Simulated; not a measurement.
**Single-point calculation, with input and output: MoS$_{2}$**

- system: MoS$_{2}$ (P6₃/mmc, 6 atoms in the cell)
- method: DFT PBE, scalar-relativistic, plane waves, PAW, spin-polarised

The structure derives from a Materials Project entry. Figures and captions count atoms from 1; the log counts them from 0 in places.

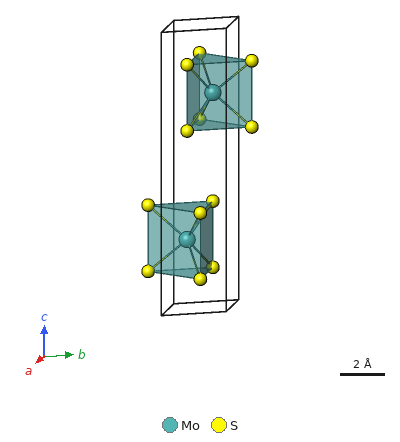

The input geometry (polyhedral view of the cell of the calculation, seen slightly off an axis; polyhedra are completed across the faces of the cell).

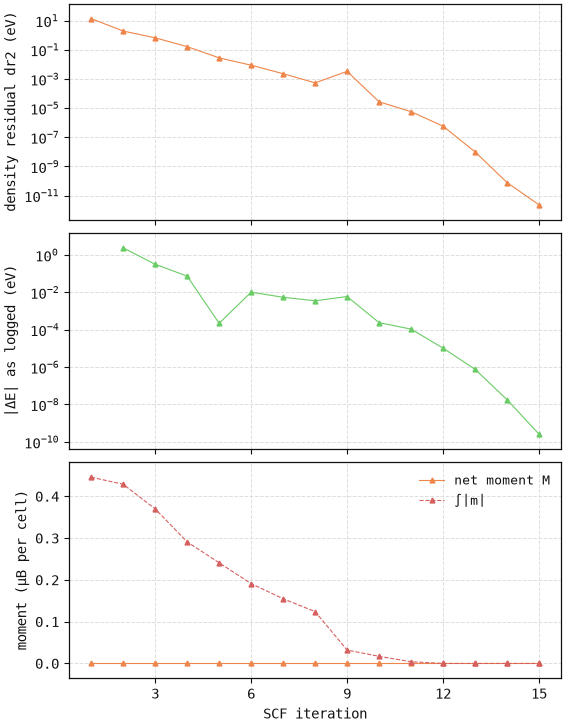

Convergence of the self-consistent field: density residual dr2, size of the energy change and magnetic moment against the SCF iteration. The residual comes down, with one marked jump up, by a factor of about 6, at step 9. The net moment stays at 0.0 μB per cell, and ∫|m| falls to zero.

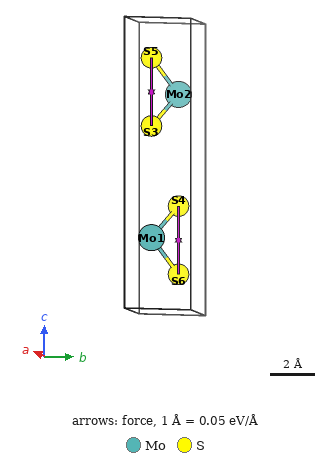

Forces on the atoms as pink arrows (ball-and-stick view of the cell of the calculation, seen at an oblique angle; atoms are numbered from 1 in the order of the input). The largest act on all 4 S atoms (0.09 eV/Å). The geometry is not a stationary point of this energy.

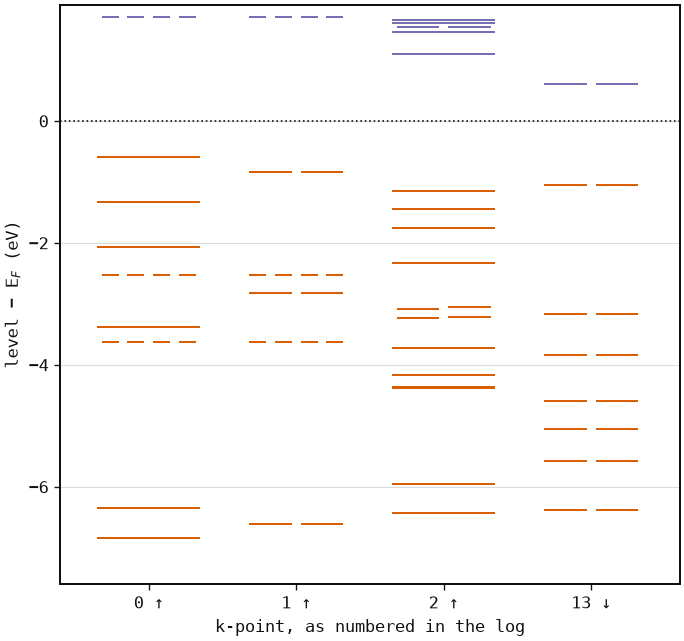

Kohn–Sham levels near the Fermi level (dotted) at the few k-points that the log prints; levels within 0.02 eV of each other stand side by side. Among these points the highest filled and lowest empty levels are 1.21 eV apart, which is the gap on the mesh.

These pictures come from the run below.

**Input file**
```yaml
crystal:
  lattice:
    - [3.1922379121, 0.0, 0.0]
    - [-1.5961189561, 2.7645591268, 0.0]
    - [0.0, 0.0, 13.378294]
  atoms:
    - { symbol: Mo, position: [0.66666667, 0.33333333, 0.25], spin: 1.0 }
    - { symbol: Mo, position: [0.33333333, 0.66666667, 0.75], spin: 1.0 }
    - { symbol: S, position: [0.66666667, 0.33333333, 0.633082] }
    - { symbol: S, position: [0.33333333, 0.66666667, 0.366918] }
    - { symbol: S, position: [0.66666667, 0.33333333, 0.866918] }
    - { symbol: S, position: [0.33333333, 0.66666667, 0.133082] }
basis:
  ecutwfc: 420
kpoints:
  mp_grid: { grid: [6, 6, 2] }
hamiltonian:
  xc: pbe
scf:
  occupations: { method: gaussian, width: 0.1 }
  lower_state_search: "off"
output:
  forces: true
  stress: true
  eigenvalues: true
  populations: true
magnetization:
  spin_polarized: true
```

Command:
```bash
dft run input.yaml --threads 1 --pin off --max-ram 2560MiB --backend cpu --events-out ev --progress --plain --runs-dir out
```

**What the program printed**
```
Engine: dft, x86_64-unknown-linux-gnu
Pseudopotentials: kind: paw
Pseudopotential: Mo, paw, valence charge 14, recommended cutoff 420 eV (normal), Mo.paw
Pseudopotential: S, paw, valence charge 6, recommended cutoff 420 eV (normal), S.paw
Functional definition: PBE
  parameter kappa = 0.804
  parameter beta = 0.06672455060314922
  exchange = pbe_x(kappa = kappa, mu = beta*pi^2/3)
  correlation = pbe_c(beta = beta)
Crystal: 6 atoms, lattice volume = 118.065 Å³
Basis set: ecut = 420 eV, 2325 PW (Γ), exchange–correlation on 48×48×180 points (8 copies of the dense FFT grid, shifted against one another)
Bands: 33, of which v1, the nominal top of the filled ones, is band 26 counted from 1 (25 counted from 0)
Symmetry: 24 space group operations
Space group: P63/mmc (ITA 194), of the structure as read, at distance tolerance 4.9e-5 Å
Magnetic group: BNS 194.263 (UNI 1493), of the structure as read, at distance tolerance 4.9e-5 Å
k-points: 14 of 72
Non-local potential: Mo, projectors of the file, l = 0: 3, l = 1: 2, l = 2: 2, l = 3: 1
Non-local potential: S, projectors of the file, l = 0: 2, l = 1: 2, l = 2: 2
PAW form: soft (Blöchl's): semilocal exchange-correlation on the pseudo side does not see the compensation charge
PAW one-centre angular grid: Mo, 590 points (default); XC on 64 Gauss nodes
PAW one-centre angular grid: S, 110 points (default); XC on 64 Gauss nodes
Initial density: superposition of atomic densities (chi_scale 0.1, normalization cell)
Starting moments: Σ|m| = 2 μB on 2 of 6 sites
Initial wavefunctions: pseudopotential atomic-orbital guess
Functional: x = pbe(κ = 0.804, μ = 0.2195149727645171), c = pbe(β = 0.06672455060314922)
SCF iter   1: F=—  HF=-13528.348096 eV  |F-HF|=—  |Δ(HF+E_count)|=         —  Δρ=6.41e-2 (↑6.41e-2 ↓3.08e-2)  dr2=1.37e1  dr2_m=7.44e-1  M=0.000 μB ∫|m|=0.446 μB  β_m=0.30  ethr=3.10e-3  ⟨swp⟩=6.6  Hψ=4106  notcnv=0
preconditioner: auto → Resta (q_TF=auto, 2.380 Å⁻¹)  ε∞=6.5  [insulator: Δε(μ)=0.769 eV  Ē_g=8.719 eV  σ=0.100 eV  W_gap=1.00  n_scr=28 (ndim 8)  ℏωp=20.5 eV  f_vac=0.037  D(μ)=0.00/eV (n_scr^D=0)  ε∞_Penn≈6.5]
spin=Collinear: Resta preconditioning applied to the charge; magnetization (m = ρ↑ − ρ↓) channel mixes plain (no charge-response kernel on spin).
SCF iter   2: F=—  HF=-13525.986596 eV  |F-HF|=—  |Δ(HF+E_count)|=    2.36e0  Δρ=3.25e-2 (↑3.25e-2 ↓1.92e-2)  dr2=1.93e0  dr2_m=3.68e-1  M=0.000 μB ∫|m|=0.429 μB  β_m=0.30  ethr=3.10e-3  ⟨swp⟩=2.9  Hψ=2063  notcnv=0  defer=38
SCF iter   3: F=—  HF=-13525.672821 eV  |F-HF|=—  |Δ(HF+E_count)|=   3.14e-1  Δρ=1.68e-2 (↑1.61e-2 ↓1.68e-2)  dr2=6.61e-1  dr2_m=1.90e-1  M=0.000 μB ∫|m|=0.370 μB  β_m=0.30  ethr=3.10e-3  ⟨swp⟩=2.3  Hψ=1452  notcnv=0  defer=40
SCF iter   4: F=—  HF=-13525.600039 eV  |F-HF|=—  |Δ(HF+E_count)|=   7.28e-2  Δρ=1.30e-2 (↑1.30e-2 ↓7.76e-3)  dr2=1.65e-1  dr2_m=1.04e-1  M=0.000 μB ∫|m|=0.291 μB  β_m=0.30  ethr=1.27e-3  ⟨swp⟩=2.2  Hψ=1541  notcnv=0  defer=40
SCF iter   5: F=—  HF=-13525.599818 eV  |F-HF|=—  |Δ(HF+E_count)|=   2.20e-4  Δρ=8.50e-3 (↑6.20e-3 ↓8.50e-3)  dr2=2.79e-2  dr2_m=5.58e-2  M=0.000 μB ∫|m|=0.241 μB  β_m=0.30  ethr=3.16e-4  ⟨swp⟩=2.2  Hψ=1482  notcnv=0  defer=40
SCF iter   6: F=—  HF=-13525.609905 eV  |F-HF|=—  |Δ(HF+E_count)|=   1.01e-2  Δρ=6.26e-3 (↑6.26e-3 ↓4.57e-3)  dr2=8.75e-3  dr2_m=3.12e-2  M=0.000 μB ∫|m|=0.191 μB  β_m=0.30  ethr=5.36e-5  ⟨swp⟩=2.1  Hψ=1344  notcnv=0  defer=40
SCF iter   7: F=—  HF=-13525.615306 eV  |F-HF|=—  |Δ(HF+E_count)|=   5.40e-3  Δρ=4.29e-3 (↑3.78e-3 ↓4.29e-3)  dr2=2.29e-3  dr2_m=1.74e-2  M=0.000 μB ∫|m|=0.155 μB  β_m=0.30  ethr=1.68e-5  ⟨swp⟩=2.2  Hψ=1293  notcnv=0  defer=40
Mixer restart at iter 7: flushing history
spin-set hold released at iteration 7 (site moments contracting): the magnetisation degrees of freedom join the quasi-Newton model from the next iteration; the mixer history was flushed
SCF iter   8: F=—  HF=-13525.618796 eV  |F-HF|=—  |Δ(HF+E_count)|=   3.49e-3  Δρ=3.05e-3 (↑3.02e-3 ↓3.05e-3)  dr2=5.39e-4  dr2_m=9.84e-3  M=0.000 μB ∫|m|=0.124 μB  β_m=0.65  ethr=4.40e-6  ⟨swp⟩=1.5  Hψ=1045  notcnv=0  defer=40
SCF iter   9: F=—  HF=-13525.624699 eV  |F-HF|=—  |Δ(HF+E_count)|=   5.90e-3  Δρ=9.67e-4 (↑1.26e-4 ↓9.67e-4)  dr2=3.31e-3  dr2_m=2.20e-4  M=0.000 μB ∫|m|=0.032 μB  β_m=0.56  ethr=1.04e-6  ⟨swp⟩=2.7  Hψ=1756  notcnv=0  defer=40
SCF iter  10: F=—  HF=-13525.624462 eV  |F-HF|=—  |Δ(HF+E_count)|=   2.37e-4  Δρ=2.21e-4 (↑2.21e-4 ↓2.02e-4)  dr2=2.70e-5  dr2_m=4.59e-5  M=0.000 μB ∫|m|=0.017 μB  β_m=0.78  ethr=1.04e-6  ⟨swp⟩=2.9  Hψ=1773  notcnv=0  defer=40
SCF iter  11: F=—  HF=-13525.624569 eV  |F-HF|=—  |Δ(HF+E_count)|=   1.07e-4  Δρ=4.97e-5 (↑4.32e-5 ↓4.97e-5)  dr2=5.71e-6  dr2_m=1.92e-6  M=0.000 μB ∫|m|=0.004 μB  β_m=0.89  ethr=5.20e-8  ⟨swp⟩=2.2  Hψ=1723  notcnv=0  defer=40
SCF iter  12: F=—  HF=-13525.624580 eV  |F-HF|=—  |Δ(HF+E_count)|=   1.03e-5  Δρ=8.28e-6 (↑8.28e-6 ↓7.46e-6)  dr2=5.77e-7  dr2_m=2.75e-8  M=0.000 μB ∫|m|=0.000 μB  β_m=0.94  ethr=1.10e-8  ⟨swp⟩=2.0  Hψ=1389  notcnv=0  defer=40
iter 13 did not close the SCF: its close was put off for a magnetic moment that had not settled (scf_convergence_deferred on its scf_iter line)
SCF iter  13: F=-13525.624580 eV  HF=-13525.624580 eV  |F-HF|=1.18e-8  |Δ(HF+E_count)|=   7.57e-7  Δρ=2.10e-6 (↑2.10e-6 ↓1.72e-6)  dr2=1.00e-8  dr2_m=2.94e-9  M=0.000 μB ∫|m|=0.000 μB  β_m=0.97  ethr=1.92e-10  ⟨swp⟩=8.8  Hψ=4140  notcnv=0
iter 14 did not close the SCF: its close was put off for a magnetic moment that had not settled (scf_convergence_deferred on its scf_iter line)
SCF iter  14: F=-13525.624580 eV  HF=-13525.624580 eV  |F-HF|=1.82e-10  |Δ(HF+E_count)|=   1.80e-8  Δρ=3.39e-7 (↑2.94e-7 ↓3.39e-7)  dr2=7.89e-11  dr2_m=8.68e-11  M=0.000 μB ∫|m|=0.000 μB  β_m=0.99  ethr=1.93e-11  ⟨swp⟩=1.7  Hψ=2558  notcnv=0
SCF iter  15: F=-13525.624580 eV  HF=-13525.624580 eV  |F-HF|=3.64e-12  |Δ(HF+E_count)|=  2.58e-10  Δρ=4.74e-8 (↑4.74e-8 ↓4.34e-8)  dr2=2.31e-12  dr2_m=1.68e-12  M=0.000 μB ∫|m|=0.000 μB  ethr=1.00e-12  ⟨swp⟩=1.0  Hψ=2410  notcnv=0
WARN: the starting moments were not kept: the SCF closed with an absolute magnetisation of 1.9e-6 μB, where they sum to 2 μB in size (2 sites). That is at most 0.1 of that sum. Measured as dr2_m measures the in/out step, that magnetisation stands 2.1e-13 eV from none, at or under the dr2_threshold of 1.0e-7 eV: it is no larger than a step whose dr2_m would equal this threshold. The system may hold no moment; this SCF shows only that its start led to no more than that. To try another start: raise the starting moments (crystal.atoms[].spin, magnetization.per_species, magnetization.initial_magnetization, or on a non-collinear deck that types none of these the spinor_matrix: blocks that start its atoms; where the total moment is fixed, keep their sum and leave initial_magnetization as it is; typed ones take the place of any that the run laid by itself, positive ones on a crystal's lanthanoids without a Hubbard term where scf.initial_density.shell_occupations: [] is typed) or, if the notice of its spin-set hold's release reads "site moments contracting" or "site moments show no strong build", lengthen the hold (scf.mixing.spin_hold: { on: { confirm: 4 } }). Each may lead to a state that holds a moment. A second SCF, from the converged charge density, with the starting moments and any scf.initial_density.shell_occupations laid on it anew, would have followed, and was not run: the deck does not ask for one (magnetization.retry_lost_moments is false, the default). To let it run, set magnetization.retry_lost_moments: true and run the deck again, where that key's refused combinations let it; where memory then withholds it, that run's warning says so.
SCF 1 converged in 15 iterations: F = -13525.624580 eV  dr2 = 2.31e-12
  greatest PAW one-centre occupation: 0.998 electrons in one spin orbital (limit 2), on the Mo atom at site 1 (counted from 0), in its partial waves of l = 0
SCF converged after 15 iterations
Magnetization: 0.0000 μB (26.0000 up, 26.0000 down)
Absolute magnetization: 0.0000 μB (∫|ρ↑−ρ↓|, with the PAW one-centre terms)
Spin contamination: 0.0000 ħ² per cell (⟨S²⟩ above its minimum at these occupations)
Per-site moments (μB) at R_I (Å): [(1.4631622951984035e-7, 0.9971415466811294), (1.4631622944059079e-7, 0.9971415466811292), (-3.1320434564363406e-8, 0.9971415466811298), (-3.1320434570566e-8, 0.9971415466811294), (-3.1320434604538205e-8, 0.9971415466811292), (-3.1320434627510864e-8, 0.9971415466811294)]
Free energy (F): -13525.624580 eV
Harris-Foulkes:  -13525.624580 eV  (|F-HF|=3.64e-12)
Internal energy: -13525.624580 eV  (E = F + TS)
E sigma→0 (E₀):  -13525.624580 eV
Fermi energy:    9.766120 eV
--- Per-component energies (eV) ---
  E_band       = -388.316880
  E_kinetic    = 1309.083876
  E_local      = -4679.273953  (includes V_loc(G=0)·N_el)
  E_nonlocal   = 398.120974
  E_hartree    = 1849.348219
  E_xc         = -755.890954
  E_vxc        = -808.467647  (∫ρ·V_xc dr)
  E_paw        = -8802.891366  (= ΣΔE_a)
  E_vpaw       = -306.476717  (= ΣTr[D̂ρ^β])
  E_aug_tail   = 0.000086  (compensation charges beyond the density's cutoff)
  E_ewald      = -2844.121462
  E_smearing   = -0.000000  (= −TS)
  E_closure    = 0.000000  (closes the sum)
  Σ components = -13525.624580   (vs F -13525.624580, Δ=0.00e0)
--- Forces (eV/Å), atoms counted from 1 ---
  atom   1  Mo     0.00000000     0.00000000     0.00000000
  atom   2  Mo    -0.00000000    -0.00000000     0.00000000
  atom   3  S      0.00000000    -0.00000000     0.08824113
  atom   4  S     -0.00000000     0.00000000    -0.08824113
  atom   5  S      0.00000000    -0.00000000    -0.08824113
  atom   6  S     -0.00000000     0.00000000     0.08824113
  max |Σ_I F_I| component: 1.85e-17 eV/Å
--- Stress (GPa, compression-positive) ---
       -0.671126       0.000000       0.000000
       -0.000000      -0.671126       0.000000
        0.000000       0.000000      -0.252544
  P = ⅓ Tr σ = -0.5316 GPa (-5.316 kbar)
--- Band table (eV; the first three rows and the last of 28) ---
  k-point 0 ↑: bands = ["-52.1375", "-52.1375", "-26.2688", "-26.2688", "-26.0686", "-26.0686", "-26.0685", "-26.0685", "-5.3526", "-5.2620", "-4.0931", "-3.9373", "2.9215", "3.4164", "6.1417", "6.1417", "6.1454", "6.1454", "6.3814", "7.2309", "7.2309", "7.2438", "7.2438", "7.6979", "8.4311", "9.1706", "11.4693", "11.4693", "11.4785", "11.4785", "11.6909", "11.6909", "11.7446"]
  k-point 1 ↑: bands = ["-52.1375", "-52.1375", "-26.2688", "-26.2688", "-26.0686", "-26.0686", "-26.0686", "-26.0686", "-5.3097", "-5.3097", "-4.0132", "-4.0132", "3.1470", "3.1470", "6.1436", "6.1436", "6.1436", "6.1436", "6.9369", "6.9369", "7.2374", "7.2374", "7.2374", "7.2374", "8.9261", "8.9261", "11.4730", "11.4730", "11.4730", "11.4730", "11.7185", "11.7185", "11.7185"]
  k-point 2 ↑: bands = ["-52.1285", "-52.1285", "-26.2508", "-26.2508", "-26.1601", "-26.1601", "-26.0895", "-26.0895", "-4.9636", "-4.8761", "-3.9234", "-3.7869", "3.3382", "3.8124", "5.3845", "5.4100", "5.5975", "6.0494", "6.5373", "6.5477", "6.6881", "6.7059", "7.4283", "8.0071", "8.3145", "8.6150", "10.8721", "11.2227", "11.3023", "11.3027", "11.3755", "11.4269", "12.0320"]
  k-point 13 ↓: bands = ["-52.0971", "-52.0971", "-26.3389", "-26.3389", "-26.2976", "-26.2976", "-26.1876", "-26.1876", "-3.2111", "-3.2111", "-3.1228", "-3.1228", "3.3906", "3.3906", "4.1885", "4.1885", "4.7117", "4.7117", "5.1688", "5.1688", "5.9188", "5.9188", "6.5995", "6.5995", "8.7214", "8.7214", "10.3787", "10.3787", "11.7735", "11.7735", "12.2280", "12.2280", "13.5020"]
--- Löwdin populations: 6 sites ---
  site symbol       q [e]    m [muB]
     0     Mo     13.6608     0.0000
     1     Mo     13.6608     0.0000
     2      S      6.0701    -0.0000
     3      S      6.0701    -0.0000
     4      S      6.0701    -0.0000
     5      S      6.0701    -0.0000
  spilling = 0.007649 (of n_electrons = 52.000000)
```

**File populations.tsv**
```
# site	symbol	l	j	q_up	q_dn
# orbitals = lowdin
# n_electrons = 52.000000
# spilling = 0.007649
0	Mo	0_4S	-	0.983873	0.983873
0	Mo	0_5S	-	0.260154	0.260154
0	Mo	1_4P	-	2.997031	2.997031
0	Mo	2_4D	-	2.589362	2.589362
1	Mo	0_4S	-	0.983873	0.983873
1	Mo	0_5S	-	0.260154	0.260154
1	Mo	1_4P	-	2.997031	2.997031
1	Mo	2_4D	-	2.589362	2.589362
2	S	0_3S	-	0.886669	0.886669
2	S	1_3P	-	2.148406	2.148406
3	S	0_3S	-	0.886669	0.886669
3	S	1_3P	-	2.148406	2.148406
4	S	0_3S	-	0.886669	0.886669
4	S	1_3P	-	2.148406	2.148406
5	S	0_3S	-	0.886669	0.886669
5	S	1_3P	-	2.148406	2.148406
```

**Key numbers**

```json
{"quantity": "outcome", "value": "converged"}
{"quantity": "space group (tolerance 0.01 Å)", "value": "P6₃/mmc (194)"}
{"quantity": "electrons treated", "value": "52"}
{"quantity": "free energy", "value": "−13525.6246 eV"}
{"quantity": "Fermi energy", "value": "9.766 eV"}
{"quantity": "gap on the k-point mesh", "value": "1.21 eV"}
{"quantity": "net moment of the cell", "value": "0.00 μB"}
{"quantity": "integrated absolute moment", "value": "0.00 μB"}
{"quantity": "pressure", "value": "−0.53 GPa"}
{"quantity": "largest force (length of the vector)", "value": "0.088 eV/Å"}
{"quantity": "hardware", "value": "1 thread of Oxide Virtual Turin-like (Zen 5), 32 GiB of memory available, shared host"}
{"quantity": "wall time", "value": "7.2 s"}
{"quantity": "peak memory", "value": "0.47 GiB"}
```

**Notes**

The program warns: starting moments were lost or changed.
